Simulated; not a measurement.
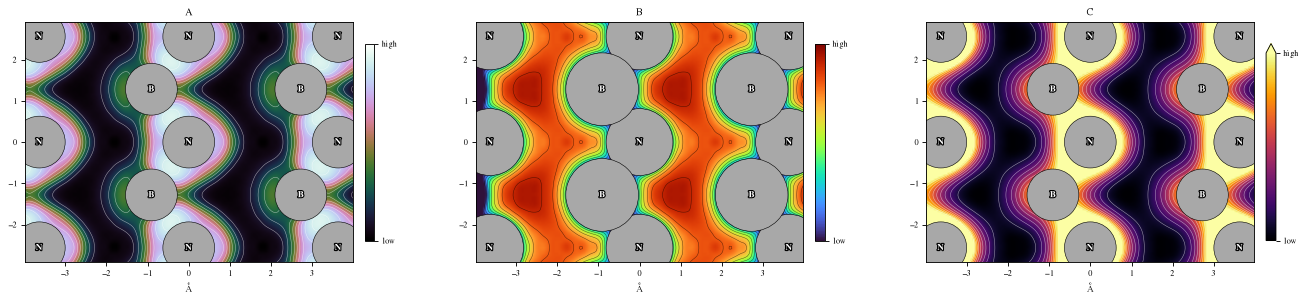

BN: 3 fields on the (101) plane of the conventional cell, with unlabelled colour scales. Grey discs cover the atomic cores.

Space group F-43m; a cell that goes back to a database of computed crystals (as listed there, or changed since), not necessarily the ambient phase; computed pressure about −9 GPa in this cell.

These are results of an electronic-structure code, Kohn-Sham DFT of a periodic cell, PBEsol with D4, JTH PAW, not measurements.

```
CELL_PARAMETERS angstrom
3.62600 0.00000 0.00000
0.00000 3.62600 0.00000
0.00000 0.00000 3.62600
ATOMIC_POSITIONS crystal
N 0.25000 0.25000 0.75000
N 0.25000 0.75000 0.25000
N 0.75000 0.75000 0.75000
N 0.75000 0.25000 0.25000
B 0.00000 0.00000 0.00000
B 0.00000 0.50000 0.50000
B 0.50000 0.00000 0.50000
B 0.50000 0.50000 0.00000
```

Question: Match the panels to the quantities (electron localisation function, electrostatic potential energy of an electron and valence pseudo-density).

Answer: Panel A: electron localisation function. Panel B: electrostatic potential energy of an electron (low next to the atoms, rising into the space between them). Panel C: valence pseudo-density.

Time and hardware: the run behind this (8 atoms in its input) took 34 s of wall time on 2 threads of Arm Neoverse V1, with a peak memory of 0.43 GiB. The command was `dft run input.yaml --threads 2 --pin off --max-ram 5120MiB --backend cpu --events-out ev --progress --plain --runs-dir out`. The host was shared with other jobs. The program was a development build.
